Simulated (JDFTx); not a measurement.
Run report: SnSe$_{2}$, single-point calculation

The run: single-point calculation of SnSe$_{2}$ (P-3m1, 3 atoms in the cell). Method and program: Kohn-Sham DFT of a periodic cell, PBE, PseudoDojo-SR-PBE-0.5-standard, no spin polarisation (JDFTx 1.7.0 (patched build)).

The structure derives from an entry of the Crystallography Open Database.

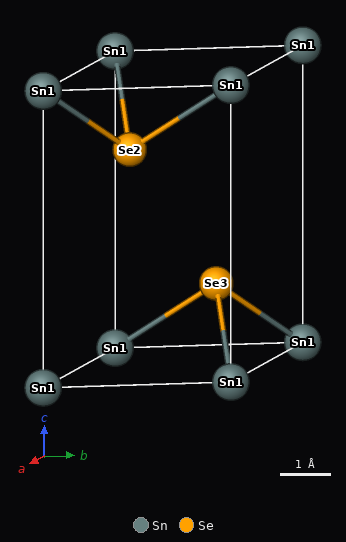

Figure 1. The structure (ball-and-stick view of the cell of the calculation, seen slightly off an axis; atoms are numbered from 1 in the order of the input).

**Summary**

| quantity | value |
| --- | --- |
| outcome | converged |
| space group (tolerance 0.01 Å) | P-3m1 (164) |
| electrons treated | 46 |
| free energy | −7904.6126 eV |
| gap on the k-point mesh | 0.77 eV |
| pressure | 5.86 GPa |
| largest force (length of the vector) | 0.774 eV/Å |
| hardware | 1 thread of Arm Neoverse N1, 24 GiB of memory available, shared host |
| wall time | 4.8 min |
| peak memory | 0.21 GiB |

Notes on the run: WARNING: the last solve of the electrons (or of bands or displaced states from it) ended unconverged. Points of doubt noted for this run: coarse mesh. The cell is under a pressure of 5.9 GPa at this level, so it is not at its volume of zero pressure.

**Input file**
```
lattice Hexagonal 7.2017462609 11.5953595007
coords-type Lattice
ion Sn     0.0000000000     0.0000000000     0.0000000000 1
ion Se     0.6666666667     0.3333333333     0.7510000000 1
ion Se     0.3333333333     0.6666666667     0.2490000000 1

ion-species pseudo/Sn.upf
ion-species pseudo/Se.upf
elec-cutoff 43 344
elec-ex-corr gga-PBE
kpoint-folding 5 5 3
elec-smearing Fermi 0.0018374661
elec-n-bands 31
electronic-SCF nIterations 100 energyDiffThreshold 1e-09
electronic-minimize nIterations 30 energyDiffThreshold 1e-7
converge-empty-states yes
forces-output-coords Cartesian

dump-name run.$VAR
dump End Ecomponents EigStats BandEigs Kpoints Forces Stress ElecDensity Dtot KEdensity
```

Command:
```bash
jdftx -c 1 -i SnSe2.in -o SnSe2.out
```

**Log**
```
*************** JDFTx 1.7.0 (patched build) ***************

Input parsed successfully to the following command list (including defaults):
[... the input with its defaults ...]

---------- Setting up symmetries ----------

Found 24 point-group symmetries of the bravais lattice
Found 12 space-group symmetries with basis
Applied RMS atom displacement 3.39494e-10 bohrs to make symmetries exact.

---------- Initializing the Grid ----------
R =
[      7.20175     -3.60087            0  ]
[            0       6.2369            0  ]
[            0            0      11.5954  ]
unit cell volume = 520.823
G =
[   0.872453   0.503711         -0  ]
[          0    1.00742          0  ]
[          0         -0   0.541871  ]
Minimum fftbox size, Smin = [  64  64  100  ]
Chosen fftbox size, S = [  64  64  100  ]

---------- Initializing tighter grid for wavefunction operations ----------
R =
[      7.20175     -3.60087            0  ]
[            0       6.2369            0  ]
[            0            0      11.5954  ]
unit cell volume = 520.823
G =
[   0.872453   0.503711         -0  ]
[          0    1.00742          0  ]
[          0         -0   0.541871  ]
Minimum fftbox size, Smin = [  44  44  72  ]
Chosen fftbox size, S = [  48  48  72  ]

---------- Exchange Correlation functional ----------
Initalized PBE GGA exchange.
Initalized PBE GGA correlation.

---------- Setting up pseudopotentials ----------
Width of ionic core gaussian charges (only for fluid interactions / plotting) set to 0

Reading pseudopotential file 'pseudo/Sn.upf':
  'Sn' pseudopotential, 'PBE' functional
  Generated using ONCVPSP code by D. R. Hamann
  14 valence electrons, 3 orbitals, 6 projectors, 1001 radial grid points, with lMax = 2
    4D    l: 2   occupation: 10.0   eigenvalue: -0.949566
    5S    l: 0   occupation:  2.0   eigenvalue: -0.387678
    5P    l: 1   occupation:  2.0   eigenvalue: -0.135764
  Core radius for overlap checks: 2.33 bohrs.

Reading pseudopotential file 'pseudo/Se.upf':
  'Se' pseudopotential, 'PBE' functional
  Generated using ONCVPSP code by D. R. Hamann
  16 valence electrons, 3 orbitals, 6 projectors, 1001 radial grid points, with lMax = 2
    3D    l: 2   occupation: 10.0   eigenvalue: -1.952304
    4S    l: 0   occupation:  2.0   eigenvalue: -0.635300
    4P    l: 1   occupation:  4.0   eigenvalue: -0.239292
  Core radius for overlap checks: 1.83 bohrs.

Initialized 2 species with 3 total atoms.

Folded 1 k-points by 5x5x3 to 75 k-points.

---------- Setting up k-points, bands, fillings ----------
Reduced to 12 k-points under symmetry.
Computing the number of bands and number of electrons
Calculating initial fillings.
nElectrons:  46.000000   nBands: 31   nStates: 12

----- Setting up reduced wavefunction bases (one per k-point) -----
average nbasis = 7013.533 , ideal nbasis = 7014.346

---------- Setting up ewald sum ----------
Optimum gaussian width for ewald sums = 2.672719 bohr.
Real space sum over 1521 unit cells with max indices [  6  6  4  ]
Reciprocal space sum over 2873 terms with max indices [  6  6  8  ]

---------- Allocating electronic variables ----------
Initializing wave functions:  linear combination of atomic orbitals
Note: number of bands (31) exceeds available atomic orbitals (27)
Sn pseudo-atom occupations:   s ( 2 )  p ( 2 )  d ( 10 )
Se pseudo-atom occupations:   s ( 2 )  p ( 4 )  d ( 10 )
	FillingsUpdate:  mu: +0.363327557  nElectrons: 46.000000
LCAOMinimize: Iter:   0  F: -290.3472334749627066  |grad|_K:  4.521e-03  alpha:  1.000e+00
	FillingsUpdate:  mu: +0.346906037  nElectrons: 46.000000
LCAOMinimize: Iter:   1  F: -290.3940781575666961  |grad|_K:  3.334e-04  alpha:  3.621e-01  linmin: -2.880e-01  cgtest:  9.095e-01
LCAOMinimize: Encountered beta<0, resetting CG.
[... 6 lines of inner loops ...]
LCAOMinimize: Iter:   4  F: -290.3943674052059123  |grad|_K:  1.473e-06  alpha:  4.734e-01  linmin: -6.789e-06  cgtest:  1.433e-04
	FillingsUpdate:  mu: +0.345760904  nElectrons: 46.000000
LCAOMinimize: Iter:   5  F: -290.3943674132867727  |grad|_K:  1.526e-07  alpha:  6.462e-01  linmin:  1.741e-03  cgtest: -7.059e-03
LCAOMinimize: Converged (|Delta F|<1.000000e-06 for 2 iters).

-------- Electronic minimization -----------
Will mix electronic density at each iteration.
	FillingsUpdate:  mu: +0.345760904  nElectrons: 46.000000
	FillingsUpdate:  mu: +0.331086831  nElectrons: 46.000000
SCF: Cycle:  0   F: -290.439406523732032   dF: -4.504e-02   |Residual|: 9.657e-02   |deigs|: 1.243e-01
	FillingsUpdate:  mu: +0.327332890  nElectrons: 46.000000
SCF: Cycle:  1   F: -290.482200456065925   dF: -4.279e-02   |Residual|: 3.908e-02   |deigs|: 1.276e-02
	FillingsUpdate:  mu: +0.327348953  nElectrons: 46.000000
SCF: Cycle:  2   F: -290.488846080259179   dF: -6.646e-03   |Residual|: 1.531e-02   |deigs|: 4.020e-03
	FillingsUpdate:  mu: +0.328748048  nElectrons: 46.000000
SCF: Cycle:  3   F: -290.489106764608835   dF: -2.607e-04   |Residual|: 4.003e-03   |deigs|: 2.326e-03
	FillingsUpdate:  mu: +0.329067172  nElectrons: 46.000000
SCF: Cycle:  4   F: -290.489151536808777   dF: -4.477e-05   |Residual|: 2.022e-03   |deigs|: 6.625e-04
	FillingsUpdate:  mu: +0.329293794  nElectrons: 46.000000
SCF: Cycle:  5   F: -290.489155334350187   dF: -3.798e-06   |Residual|: 4.894e-04   |deigs|: 3.515e-04
	FillingsUpdate:  mu: +0.329361255  nElectrons: 46.000000
SCF: Cycle:  6   F: -290.489156295141129   dF: -9.608e-07   |Residual|: 1.643e-04   |deigs|: 1.016e-04
	FillingsUpdate:  mu: +0.329358254  nElectrons: 46.000000
SCF: Cycle:  7   F: -290.489156519244148   dF: -2.241e-07   |Residual|: 6.173e-05   |deigs|: 1.813e-05
	FillingsUpdate:  mu: +0.329359146  nElectrons: 46.000000
SCF: Cycle:  8   F: -290.489156638703264   dF: -1.195e-07   |Residual|: 2.904e-05   |deigs|: 2.461e-05
	FillingsUpdate:  mu: +0.329359076  nElectrons: 46.000000
SCF: Cycle:  9   F: -290.489156679409120   dF: -4.071e-08   |Residual|: 1.365e-05   |deigs|: 1.473e-05
	FillingsUpdate:  mu: +0.329359114  nElectrons: 46.000000
SCF: Cycle: 10   F: -290.489156705349501   dF: -2.594e-08   |Residual|: 8.223e-06   |deigs|: 2.211e-05
	FillingsUpdate:  mu: +0.329359184  nElectrons: 46.000000
SCF: Cycle: 11   F: -290.489156712460044   dF: -7.111e-09   |Residual|: 5.024e-06   |deigs|: 1.087e-05
	FillingsUpdate:  mu: +0.329359371  nElectrons: 46.000000
SCF: Cycle: 12   F: -290.489156717141668   dF: -4.682e-09   |Residual|: 3.226e-06   |deigs|: 1.048e-05
	FillingsUpdate:  mu: +0.329359433  nElectrons: 46.000000
SCF: Cycle: 13   F: -290.489156718357435   dF: -1.216e-09   |Residual|: 1.613e-06   |deigs|: 5.856e-06
	FillingsUpdate:  mu: +0.329359458  nElectrons: 46.000000
SCF: Cycle: 14   F: -290.489156719136076   dF: -7.786e-10   |Residual|: 1.157e-06   |deigs|: 9.885e-06
	FillingsUpdate:  mu: +0.329359459  nElectrons: 46.000000
SCF: Cycle: 15   F: -290.489156719336620   dF: -2.005e-10   |Residual|: 6.158e-07   |deigs|: 5.510e-06
SCF: Converged (|Delta E|<1.000000e-09 for 2 iters).

Setting wave functions to eigenvectors of Hamiltonian
Converging empty states (this may take a while):
EmptyStates: None of the convergence criteria satisfied.
|deigs|: 4.788e-05

# Stress tensor in Cartesian coordinates [Eh/a0^3]:
[ -0.000187283            0            0  ]
[            0 -0.000187283            0  ]
[            0            0 -0.000223277  ]

# Ionic positions in lattice coordinates:
ion Sn   0.000000000000000   0.000000000000000   0.000000000000000 1
ion Se   0.666666666666667   0.333333333333333   0.751000000000000 1
ion Se   0.333333333333333   0.666666666666667   0.249000000000000 1

# Forces in Cartesian coordinates:
force Sn   0.000000000000000   0.000000000000000   0.000000000000000 1
force Se  -0.000000000000000   0.000000000000000  -0.015057088318377 1
force Se   0.000000000000000  -0.000000000000000   0.015057088318377 1

# Energy components:
   Eewald =     -170.5240071136582571
       EH =       96.1333449714149992
     Eloc =     -251.8030779958372705
      Enl =     -128.6818490179843479
      Exc =      -70.5431809275646771
 Exc_core =       30.8216104455613618
       KE =      204.1080045883283560
-------------------------------------
     Etot =     -290.4891550497399066
       TS =        0.0000016695967259
-------------------------------------
        F =     -290.4891567193366200

IonicMinimize: Iter:   0  F: -290.489156719336620  |grad|_K:  7.098e-03
IonicMinimize: None of the convergence criteria satisfied after 0 iterations.

#--- Lowdin population analysis ---
# oxidation-state Sn +0.601
# oxidation-state Se -0.240 -0.240

Dumping 'run.eigStats' ...
	eMin: -1.406803 at state 1 ( [ +0.000000 +0.000000 +0.333333 ] spin 0 )
	HOMO: +0.315912 at state 0 ( [ +0.000000 +0.000000 +0.000000 ] spin 0 )
	mu  : +0.329359
	LUMO: +0.344261 at state 6 ( [ +0.000000 +0.400000 +0.333333 ] spin 0 )
	eMax: +0.743662 at state 10 ( [ +0.200000 +0.400000 +0.000000 ] spin 0 )
	HOMO-LUMO gap: +0.028349
	Optical gap  : +0.038993 at state 0 ( [ +0.000000 +0.000000 +0.000000 ] spin 0 )
WARNING: the last solve of the electrons (or of bands or displaced states from it) ended unconverged.
Done!
```

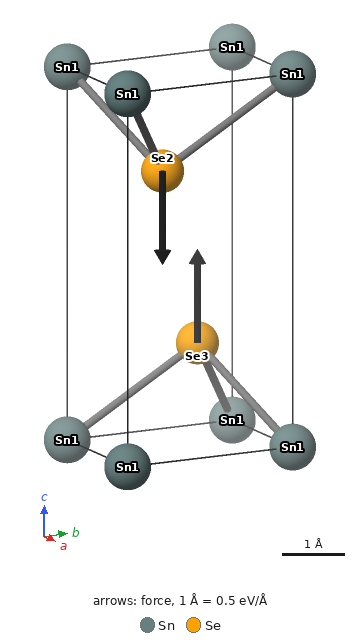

Figure 2. Forces on the atoms as black arrows (ball-and-stick view of the cell of the calculation, seen slightly off an axis; atoms are numbered from 1 in the order of the input). The largest act on Se2, Se3 (0.77 eV/Å). The geometry is not a stationary point of this energy.
